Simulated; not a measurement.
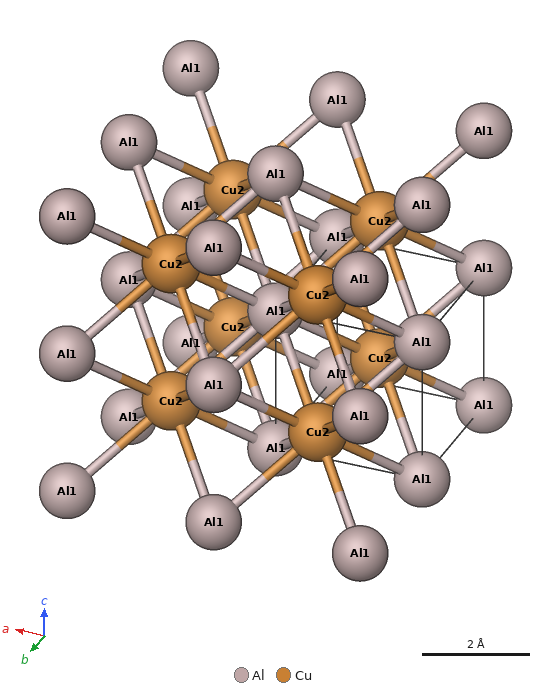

The starting point is a symmetric starting cell of AlCu. A ball-and-stick model of the cell of the calculation, repeated 2 × 2 × 2 with one cell outlined, seen from a free direction.

Computed with an electronic-structure code, DFT PBEsol, scalar-relativistic, plane waves, PAW. Settings: plane-wave cutoff 420 eV; k-point mesh 14 × 14 × 14; occupations gaussian; smearing width 0.1 eV; no spin polarisation.

Now this is done to it. All lengths are scaled by +1.5 % (volume +4.5 %), the atoms keeping their fractional coordinates. No relaxation follows. The starting cell wasn't computed here and needn't be at equilibrium, so pressure and forces aren't due to the change alone.

> Predict the response.

The pressure is −9.0 GPa (not all of it need come from the change, since the unchanged cell can be under pressure at this level too). All forces vanish by symmetry. Among the bonded contacts that change: Al–Cu 2.596 → 2.634 Å. The space group stays Pm-3m (No. 221).

Drawn alike, the variant:

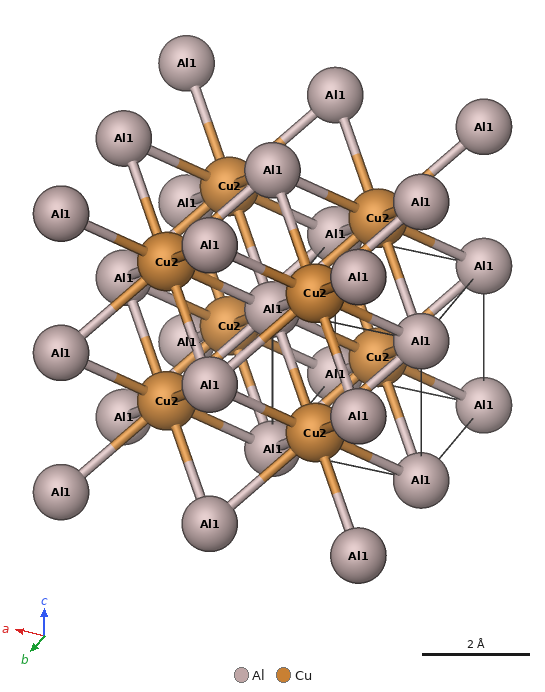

Cost: the PBEsol single point behind this (2 atoms in its input) needed 6 s on one thread (processor not recorded). Command: `dft run input.yaml --threads 1 --pin off --max-ram 1331MiB --backend cpu --events-out ev --progress --plain --runs-dir out`. The program was a development build.
